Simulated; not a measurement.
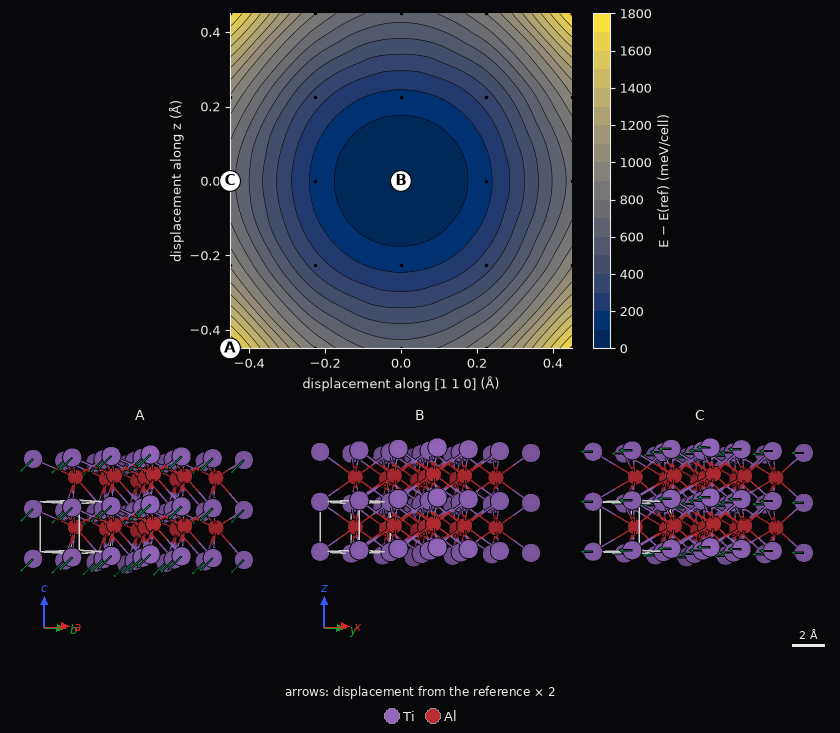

A scan of crystalline TiAl (Pm-3m): the Ti atom (one in each cell of 2 atoms) is moved over the plane of the Cartesian directions [1 1 0] and z, all else fixed. The map is interpolated between the computed points (dots). The lettered frames are marked on it. Style: ball-and-stick. Shown: the cell of the calculation, repeated 3 × 3 × 2 with one cell outlined, nearly along the normal of the scanned plane. Green arrows: displacements from the reference.

The calculation used DFT PBEsol, scalar-relativistic, plane waves, PAW. Set-up: plane-wave cutoff 420 eV; k-point mesh 20 × 20 × 20; occupations gaussian; smearing width 0.15 eV; no spin polarisation. Energies (free energies at the smearing named) are counted from the relaxed crystal.

### What does the map show?

In pairs of (displacement along [1 1 0] (Å); displacement along z (Å)): the lowest computed point lies at (0.000, 0.000) (0 meV/cell), the highest at (−0.450, −0.450), (0.450, 0.450), (0.450, −0.450), (−0.450, 0.450) (1723 meV/cell).  Over the ranges scanned the energy rises by about as much along both axes. The frames lie at A (−0.450, −0.450): 1723 meV/cell, B (0.000, 0.000): 0 meV/cell, C (−0.450, 0.000): 738 meV/cell.

The computed points:

Rows: displacement along [1 1 0] (Å); columns: displacement along z (Å); values in meV/cell.

```
        −0.450  −0.225  0.000  0.225  0.450
−0.450    1723     988    738    988   1723
−0.225     903     357    172    357    903
 0.000     654     167      0    167    654
 0.225     903     357    172    357    903
 0.450    1723     988    738    988   1723
```

Cost: 9 of the runs behind this (PBEsol single point; inputs of 2 atoms) needed 2.5 to 11 s of wall time each (median 6.5 s), on 1 to 2 threads of AMD EPYC 9R45 (Zen 5). Launch command of the longest: `dft run input.yaml --threads 2 --pin off --max-ram 5120MiB --backend cpu --events-out ev --progress --plain --runs-dir out`. The hosts were shared, so the times are rough. The program was a development build.
